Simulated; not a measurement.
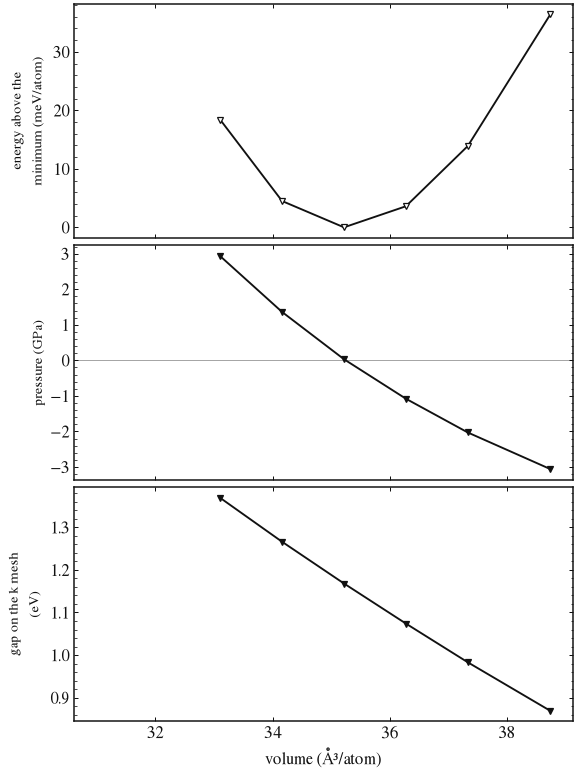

The figure shows the energy above the minimum, pressure and gap on the k mesh against volume for CdTe, space group F-43m (No. 216).

Starting cell:
```
CELL_PARAMETERS angstrom
0.00000 3.27790 3.27790
3.27790 0.00000 3.27790
3.27790 3.27790 0.00000
ATOMIC_POSITIONS crystal
Cd 0.00000 0.00000 0.00000
Te 0.25000 0.25000 0.25000
```

Calculation: third-order Birch-Murnaghan fit to density functional energies at scaled volumes of the given relaxed cell, shape and atoms relaxed at each volume (as far as symmetry leaves them free); energies count from the fitted minimum; plane waves with PAW datasets, Γ-centred k mesh. Level: r2SCAN, no spin polarisation.

wave cutoff 500 eV; k mesh 8×8×8; occupations Gaussian; smearing width 0.02 eV.

The points at volume 30.993 Å³/atom and 32.050 Å³/atom are left out of the plot. What values does the calculation give there?

| volume (Å³/atom) | energy above the minimum (meV/atom) | pressure (GPa) | gap on the k mesh (eV) |
| --- | --- | --- | --- |
| 30.993 | 82.3 | 6.99 | 1.586 |
| 32.050 | 43.7 | 4.78 | 1.475 |

Wall-clock times with 2 atoms in the input, where recorded: r2SCAN single point (7 runs), 8.4 to 12 s each; r2SCAN cell relaxation, 71 s. They ran on one thread of Arm Neoverse V1 or Intel Xeon Platinum 8488C (Sapphire Rapids). This isn't a like-for-like benchmark. The hosts were shared with other jobs. The program was a development build.
